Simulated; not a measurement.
Read the following structure.

```cif
data_structure
_symmetry_space_group_name_H-M 'P 1'
_symmetry_Int_Tables_number 1
_cell_length_a 5.9375
_cell_length_b 3.1194
_cell_length_c 15.6201
_cell_angle_alpha 84.269
_cell_angle_beta 86.252
_cell_angle_gamma 74.771
_cell_volume 277.52
loop_
_atom_site_label
_atom_site_type_symbol
_atom_site_fract_x
_atom_site_fract_y
_atom_site_fract_z
_atom_site_occupancy
Al1 Al 0.27012 0.58262 0.48739 1
Al2 Al 0.50944 0.03966 0.33399 1
Al3 Al 0.03080 0.12557 0.64080 1
Al4 Al 0.79148 0.66853 0.79421 1
Ga1 Ga 0.96779 0.29788 0.35920 1
Ga2 Ga 0.20711 0.75492 0.20579 1
Ga3 Ga 0.72848 0.84083 0.51261 1
Ga4 Ga 0.48916 0.38379 0.66601 1
N1 N 0.67542 0.47355 0.30024 1
N2 N 0.95746 0.10242 0.76046 1
N3 N 0.43610 0.01650 0.45364 1
N4 N 0.19678 0.55946 0.60705 1
N5 N 0.98663 0.75295 0.43022 1
N6 N 0.22595 0.20999 0.27681 1
N7 N 0.74731 0.29590 0.58363 1
N8 N 0.50800 0.83886 0.73704 1
```

**Before looking at a picture, describe the arrangement of atoms.**

The formula is AlGaN2. The cell comprises 4 formula units: 4 Al, 4 Ga, 8 N. With all contacts inside bonding distance counted, the coordination numbers are Al 3 to 4 (mean 3.8), Ga 2 to 4 (mean 3.5) and N 3 to 4 (mean 3.6). The contacts within bonding distance build AlGaN2 layers parallel to (001).

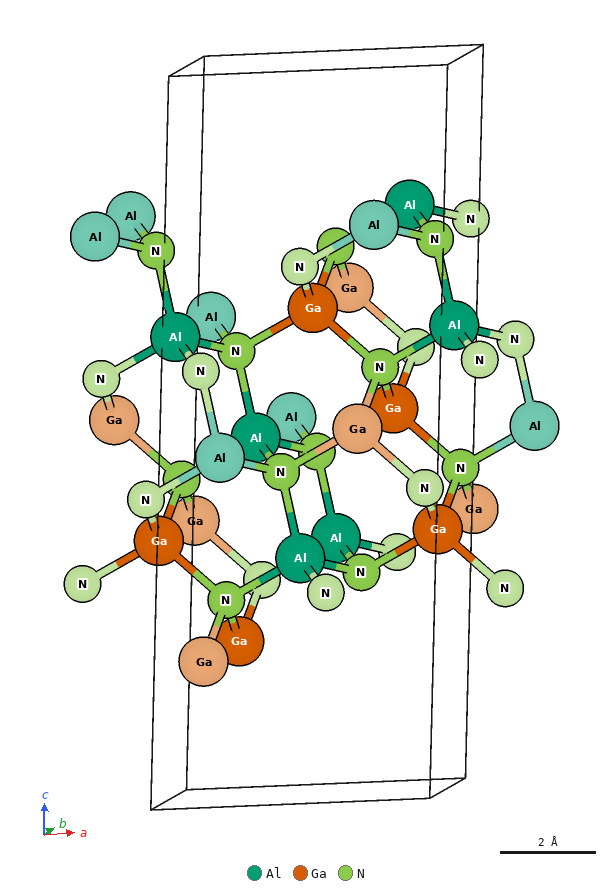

Crystal structure, ball-and-stick style, seen slightly off an axis. Atoms at the boundary of the simulation cell (the box) are drawn once for each face, edge or corner they touch. Atoms outside the box are added where they are bonded to one inside, in fainter colours.

The structure comes from a structure listed in the Materials Project. The crystal was then opened or pressed together across a cut. A calculation with the program used it as input.

At this level of theory the run's own cell isn't at rest (forces up to 3.2 eV/Å), so its distances can differ from those at equilibrium, the more so the softer the solid.

The LDA single point behind this (16 atoms in its input) took 2.2 min of wall time on 2 threads of Intel Xeon at 2.5 GHz (Skylake/Cascade Lake), with a peak memory of 0.97 GiB. Launch command: `dft run input.yaml --threads 2 --pin off --max-ram 5120MiB --backend cpu --events-out ev --progress --plain --runs-dir out`. The host was shared, so the time is rough. The program was a development build.
